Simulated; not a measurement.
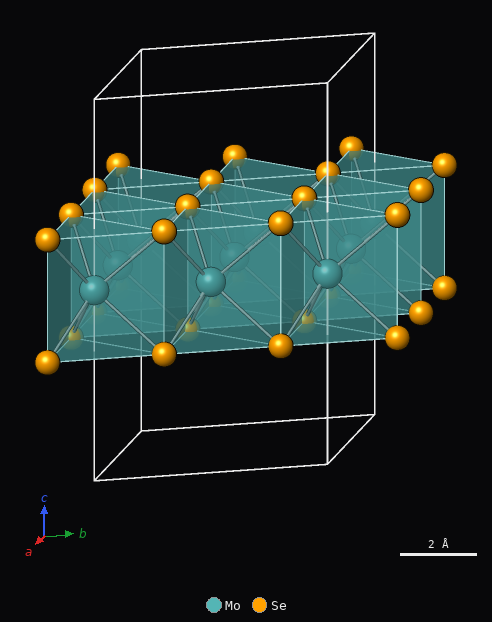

*The input geometry (polyhedral view of the 2 × 2 repeat of the cell, with the vacuum cut short, seen slightly off an axis; polyhedra are completed across the faces of the cell).*

## Run report: MoSe₂, single-point calculation

The run: single-point calculation of MoSe₂ (P-6m2, 3 atoms in the cell). Method and program: DFT, PBEsol, plane waves, PAW, no spin polarisation.

The structure derives from a Materials Project entry.

## Input
```yaml
crystal:
  lattice:
    - [3.2675184776, 0.0, 0.0]
    - [-1.6337592388, 2.8297540089, 0.0]
    - [0.0, 0.0, 17.5938957123]
  atoms:
    - { symbol: Mo, position: [0.0, 0.0, 0.0] }
    - { symbol: Se, position: [0.3333333333, 0.6666666667, 0.0945273872] }
    - { symbol: Se, position: [0.3333333333, 0.6666666667, 0.9054726128] }
basis:
  ecutwfc: 420
kpoints:
  mp_grid: { grid: [9, 9, 2] }
hamiltonian:
  xc: pbesol
scf:
  occupations: { method: gaussian, width: 0.02 }
  lower_state_search: "off"
output:
  forces: true
  eigenvalues: true
  stress: true
```

Run on 1 thread of an x86-64 CPU, shared host.

Launched with:
```bash
dft run input.yaml --threads 1 --pin off --max-ram 3072MiB --backend cpu --events-out ev --progress --plain --runs-dir out
```

## The program's output
```
Engine: dft, x86_64-unknown-linux-gnu
Pseudopotentials: kind: paw
Pseudopotential: Mo, paw, valence charge 14, recommended cutoff 420 eV (normal), Mo.paw
Pseudopotential: Se, paw, valence charge 16, recommended cutoff 420 eV (normal), Se.paw
Functional definition: PBEsol
  exchange = pbesol_x
  correlation = pbesol_c
Crystal: 3 atoms, lattice volume = 162.678 Å³
Basis set: ecut = 420 eV, 3263 PW (Γ), exchange–correlation on 48×48×240 points (8 copies of the dense FFT grid, shifted against one another)
Bands: 28, of which v1, the nominal top of the filled ones, is band 23 counted from 1 (22 counted from 0)
Symmetry: 12 space group operations
Space group: P-6m2 (ITA 187), of the structure as read, at distance tolerance 5.5e-5 Å
k-points: 24 of 162 (time reversal used)
Non-local potential: Mo, projectors of the file, l = 0: 3, l = 1: 2, l = 2: 2, l = 3: 1
Non-local potential: Se, projectors of the file, l = 0: 2, l = 1: 2, l = 2: 3, l = 3: 1
PAW form: soft (Blöchl's): semilocal exchange-correlation on the pseudo side does not see the compensation charge
PAW frozen core: Mo, regenerated for the run's functional, and the local potential with it (the file was generated under x = pbe(κ = 0.804, μ = 0.2195149727645171), c = pbe(β = 0.06672455060314922))
PAW frozen core: Se, regenerated for the run's functional, and the local potential with it (the file was generated under x = pbe(κ = 0.804, μ = 0.2195149727645171), c = pbe(β = 0.06672455060314922))
PAW one-centre angular grid: Mo, 590 points (default); XC on 64 Gauss nodes
PAW one-centre angular grid: Se, 590 points (default); XC on 64 Gauss nodes
Initial density: superposition of atomic densities (neutral atoms: chi_scale 0, normalization atom), corrected by the library's trained network
Initial wavefunctions: pseudopotential atomic-orbital guess
Functional: x = pbesol(κ = 0.804, μ = 0.12345679012345678), c = pbesol(β = 0.046)
SCF iter   1: F=—  HF=-15747.991635 eV  |F-HF|=—  |Δ(HF+E_count)|=         —  Δρ=3.44e-3  dr2=7.62e-3  ethr=1.77e-3  ⟨swp⟩=9.3  Hψ=3284  notcnv=0
preconditioner: auto → none  [insulator: Δε(μ)=1.601 eV  Ē_g=8.505 eV  σ=0.020 eV  W_gap=1.00  n_scr=12 (ndim 8)  ℏωp=12.4 eV  f_vac=0.621  D(μ)=0.00/eV (n_scr^D=0)  ε∞_Penn≈3.1]
SCF iter   2: F=—  HF=-15747.993081 eV  |F-HF|=—  |Δ(HF+E_count)|=   1.45e-3  Δρ=1.69e-3  dr2=1.91e-3  ethr=1.66e-5  ⟨swp⟩=4.0  Hψ=1878  notcnv=0  defer=24
SCF iter   3: F=—  HF=-15747.995557 eV  |F-HF|=—  |Δ(HF+E_count)|=   2.48e-3  Δρ=1.45e-3  dr2=9.22e-3  ethr=4.16e-6  ⟨swp⟩=2.0  Hψ=948  notcnv=0  recentre
automatic band count: iteration 3 solves 27 bands in place of 28: the levels show a gap, and the empty bands left out lie too high to hold charge; the band table lists the bands solved (type scf.n_extra_bands for more)
SCF iter   4: F=—  HF=-15747.994623 eV  |F-HF|=—  |Δ(HF+E_count)|=   9.34e-4  Δρ=5.64e-4  dr2=5.40e-4  ethr=4.16e-6  ⟨swp⟩=2.0  Hψ=910  notcnv=0
SCF iter   5: F=—  HF=-15747.994738 eV  |F-HF|=—  |Δ(HF+E_count)|=   1.15e-4  Δρ=6.54e-5  dr2=3.05e-6  ethr=1.17e-6  ⟨swp⟩=2.0  Hψ=784  notcnv=0
SCF iter   6: F=—  HF=-15747.994697 eV  |F-HF|=—  |Δ(HF+E_count)|=   4.07e-5  Δρ=1.57e-5  dr2=2.41e-7  ethr=6.64e-9  ⟨swp⟩=3.0  Hψ=1153  notcnv=0
SCF iter   7: F=-15747.994697 eV  HF=-15747.994697 eV  |F-HF|=2.59e-8  |Δ(HF+E_count)|=   9.57e-8  Δρ=2.97e-6  dr2=6.97e-9  ethr=2.17e-10  ⟨swp⟩=7.7  Hψ=3024  notcnv=0
SCF 1 converged in 7 iterations: F = -15747.994697 eV  dr2 = 6.97e-9
  greatest PAW one-centre occupation: 1.000 electrons in one spin orbital (limit 2), on the Se atom at site 2 (counted from 0), in its partial waves of l = 2
SCF converged after 7 iterations
Free energy (F): -15747.994697 eV
Harris-Foulkes:  -15747.994697 eV  (|F-HF|=2.59e-8)
Internal energy: -15747.994697 eV  (E = F + TS)
E sigma→0 (E₀):  -15747.994697 eV
Fermi energy:    1.868963 eV
--- Per-component energies (eV) ---
  E_band       = -1318.226464
  E_kinetic    = 680.254660
  E_local      = -36002.338481  (includes V_loc(G=0)·N_el)
  E_nonlocal   = -1039.938088
  E_hartree    = 17589.908560
  E_xc         = -390.140535
  E_vxc        = -426.027528  (∫ρ·V_xc dr)
  E_paw        = -6879.799629  (= ΣΔE_a)
  E_vpaw       = 290.003528  (= ΣTr[D̂ρ^β])
  E_aug_tail   = -0.001169  (compensation charges beyond the density's cutoff)
  E_ewald      = 10291.833785
  E_core_change = 2.226200  (= ΣΔE_core)
  E_smearing   = -0.000000  (= −TS)
  E_closure    = -0.000000  (closes the sum)
  Σ components = -15747.994697   (vs F -15747.994697, Δ=0.00e0)
--- Forces (eV/Å), atoms counted from 1 ---
  atom   1  Mo     0.00000000     0.00000000     0.00000000
  atom   2  Se     0.00000000    -0.00000000    -0.00022758
  atom   3  Se     0.00000000    -0.00000000     0.00022758
  max |Σ_I F_I| component: 4.86e-17 eV/Å
--- Stress (GPa, compression-positive) ---
       -0.001413       0.000000       0.000000
        0.000000      -0.001413       0.000000
        0.000000       0.000000      -0.000818
  P = ⅓ Tr σ = -0.0012 GPa (-0.012 kbar)
--- Band table (eV; the first three rows and the last of 24) ---
  k-point 0: bands = ["-59.6098", "-46.3203", "-46.3203", "-46.3200", "-46.3200", "-46.2786", "-46.2786", "-46.2775", "-46.2775", "-46.2624", "-46.2602", "-33.8192", "-33.5986", "-33.5986", "-13.2962", "-12.2485", "-4.4868", "-1.0678", "-1.0678", "-0.8605", "-0.0395", "-0.0395", "0.7271", "4.0701", "4.0701", "4.3297", "4.3297"]
  k-point 1: bands = ["-59.6098", "-46.3203", "-46.3203", "-46.3200", "-46.3200", "-46.2786", "-46.2786", "-46.2775", "-46.2775", "-46.2624", "-46.2602", "-33.8192", "-33.5986", "-33.5986", "-13.2962", "-12.2485", "-4.4868", "-1.0678", "-1.0678", "-0.8605", "-0.0395", "-0.0395", "0.7271", "4.0701", "4.0701", "4.3297", "4.3297"]
  k-point 2: bands = ["-59.6068", "-46.3202", "-46.3200", "-46.3198", "-46.3194", "-46.2786", "-46.2786", "-46.2778", "-46.2776", "-46.2621", "-46.2599", "-33.8116", "-33.6331", "-33.6064", "-13.1204", "-12.1527", "-4.2750", "-1.5029", "-1.3197", "-0.8906", "-0.3159", "0.1254", "0.6774", "3.6264", "3.6379", "4.0685", "4.3218"]
  k-point 23: bands = ["-59.5800", "-46.3181", "-46.3172", "-46.3171", "-46.3169", "-46.2804", "-46.2796", "-46.2788", "-46.2781", "-46.2599", "-46.2574", "-33.8180", "-33.7809", "-33.7457", "-11.1254", "-11.0635", "-4.1242", "-3.5790", "-3.0278", "-2.3529", "-1.9574", "-1.0938", "1.0771", "2.6609", "3.6510", "4.2984", "5.6699"]
```

## Summary

| quantity | value |
| --- | --- |
| outcome | converged |
| space group (tolerance 0.01 Å) | P-6m2 (187) |
| electrons treated | 46 |
| free energy | −15747.9947 eV |
| Fermi energy | 1.869 eV |
| gap on the k-point mesh | 1.58 eV |
| pressure | 0.00 GPa |
| largest force (length of the vector) | under 0.001 eV/Å |
| wall time | 7.2 s |
| peak memory | 0.46 GiB |

## Notes

Settings chosen away from the usual ones: scf.lower_state_search set to off.
